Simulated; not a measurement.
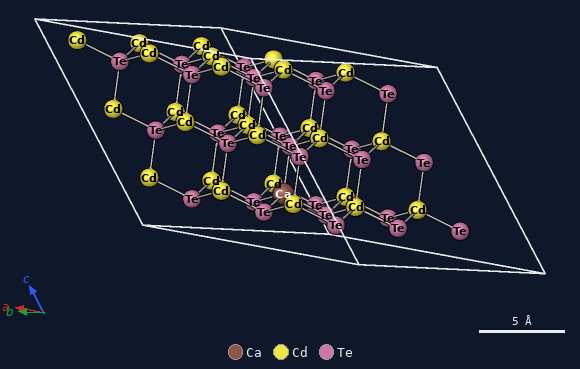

This is the input geometry for a relaxation of a defect cell of composition CaCd26Te27. Style: ball-and-stick. Shown: the cell of the calculation (origin shifted), from a free direction.

Theory: DFT PBE, scalar-relativistic, plane waves, PAW.

Settings: plane-wave cutoff 420 eV; k-point mesh 2 × 2 × 2; occupations gaussian; smearing width 0.02 eV; no spin polarisation; atoms relaxed in a fixed cell; force threshold 0.03 eV/Å; at most 40 steps.

```
Ca Cd Te
1.0
     0.00000   -9.93006   -9.93006
    -9.93006   -9.93006    0.00000
    -9.93006    0.00000   -9.93006
Ca Cd Te
1 26 27
Direct
  0.66667 0.66667 0.66667
  0.66667 0.33333 0.66667
  0.66667 0.00000 0.66667
  0.66667 0.66667 0.33333
  0.66667 0.33333 0.33333
  0.66667 0.00000 0.33333
  0.66667 0.66667 0.00000
  0.66667 0.33333 0.00000
  0.66667 0.00000 0.00000
  0.33333 0.66667 0.66667
  0.33333 0.33333 0.66667
  0.33333 0.00000 0.66667
  0.33333 0.66667 0.33333
  0.33333 0.33333 0.33333
  0.33333 0.00000 0.33333
  0.33333 0.66667 0.00000
  0.33333 0.33333 0.00000
  0.33333 0.00000 0.00000
  0.00000 0.66667 0.66667
  0.00000 0.33333 0.66667
  0.00000 0.00000 0.66667
  0.00000 0.66667 0.33333
  0.00000 0.33333 0.33333
  0.00000 0.00000 0.33333
  0.00000 0.66667 0.00000
  0.00000 0.33333 0.00000
  0.00000 0.00000 0.00000
  0.58333 0.58333 0.58333
  0.58333 0.25000 0.58333
  0.58333 0.91667 0.58333
  0.58333 0.58333 0.25000
  0.58333 0.25000 0.25000
  0.58333 0.91667 0.25000
  0.58333 0.58333 0.91667
  0.58333 0.25000 0.91667
  0.58333 0.91667 0.91667
  0.25000 0.58333 0.58333
  0.25000 0.25000 0.58333
  0.25000 0.91667 0.58333
  0.25000 0.58333 0.25000
  0.25000 0.25000 0.25000
  0.25000 0.91667 0.25000
  0.25000 0.58333 0.91667
  0.25000 0.25000 0.91667
  0.25000 0.91667 0.91667
  0.91667 0.58333 0.58333
  0.91667 0.25000 0.58333
  0.91667 0.91667 0.58333
  0.91667 0.58333 0.25000
  0.91667 0.25000 0.25000
  0.91667 0.91667 0.25000
  0.91667 0.58333 0.91667
  0.91667 0.25000 0.91667
  0.91667 0.91667 0.91667
```

> Where does the relaxation end?

After 2 accepted moves (3 points after the start) the energy has fallen by 0.268 eV per cell of the calculation. The largest force component goes from 0.53 to 0.02 eV/Å. 1 step only repeated the SCF at the same geometry. The largest moves, 0.16 Å, are those of Te28, Te30, Te34 and Te46. Te34 goes along [−1 −1 3]. By element the largest moves are Te 0.16 Å, Cd 0.04 Å. Ca stays in place. The cell stays as it was. Near-neighbour distances that change, for instance: Ca1–Te28 2.867 → 3.027 Å, Cd10–Te37 2.867 → 2.845 Å, Cd10–Te28 2.867 → 2.850 Å. Among the angles between lasting bonds that change: Te31–Cd7–Te34 109.5° → 106.1°, Ca1–Te28–Cd2 109.5° → 106.8°, Cd2–Te28–Cd4 109.5° → 112.0°.

The end point in the same view:

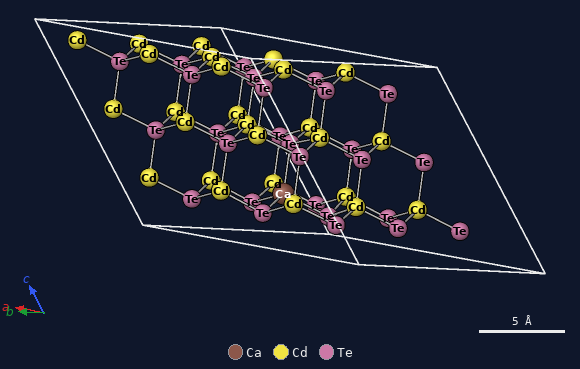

Time and hardware: the PBE relaxation behind this (54 atoms in its input) took 3.8 min of wall time on 8 threads of Arm Neoverse V2, with a peak memory of 12 GiB. The command was `dft run input.yaml --threads 8 --pin off --max-ram 16384MiB --backend cpu --events-out ev --progress --plain --runs-dir out`. The host was shared, so the time is rough. The program was a development build.
